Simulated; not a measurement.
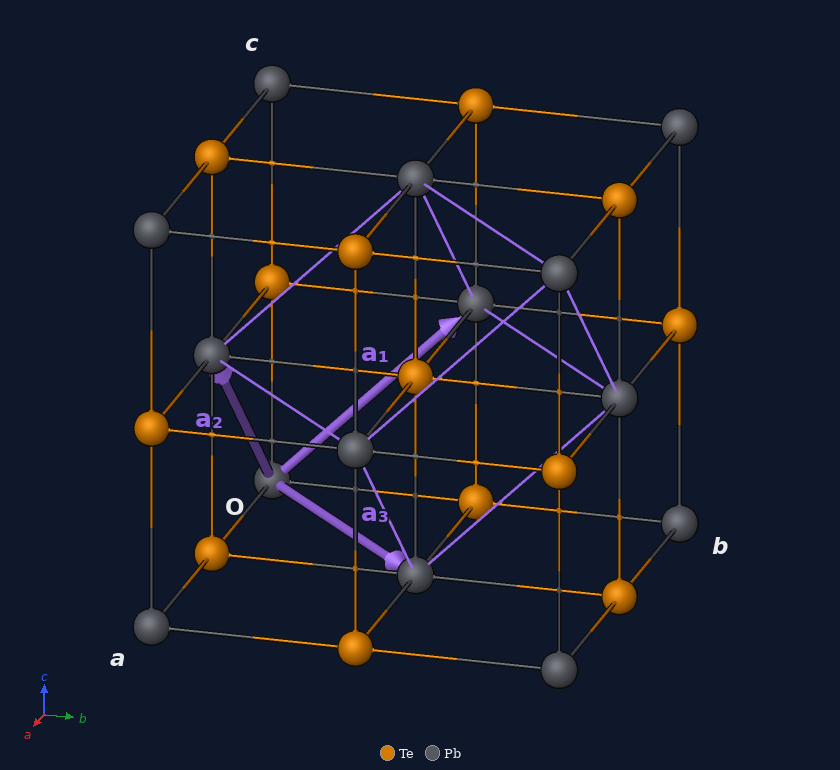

Crystal: TePb, a calculation's input that goes back to an entry of the Crystallography Open Database (an earlier step may have relaxed or displaced it). The conventional cell (thin) and a primitive cell (coloured, vectors a₁, a₂, a₃). All values are computed from the atomic coordinates in the standard setting (tolerance 0.002 Å).

a = 6.454 Å, b = 6.454 Å, c = 6.454 Å, α = 90.00°, β = 90.00°, γ = 90.00°.

### What is the centring, and how are the primitive vectors built?

F, face-centred cubic, with lattice points at (0, 0, 0), (1/2, 1/2, 0), (1/2, 0, 1/2), (0, 1/2, 1/2). a₁ = 1/2 b + 1/2 c; a₂ = 1/2 a + 1/2 c; a₃ = 1/2 a + 1/2 b.

### Give the primitive cell's size and content.

Edges 4.564, 4.564, 4.564 Å; angles 60.00°, 60.00°, 60.00°; volume 67.21 Å³, 1/4 of the conventional cell; 2 of its 8 atoms.

Timing: the PBE single point behind this (16 atoms in its input) took 6.2 s of wall time on 4 threads (processor not recorded). The program was a development build.
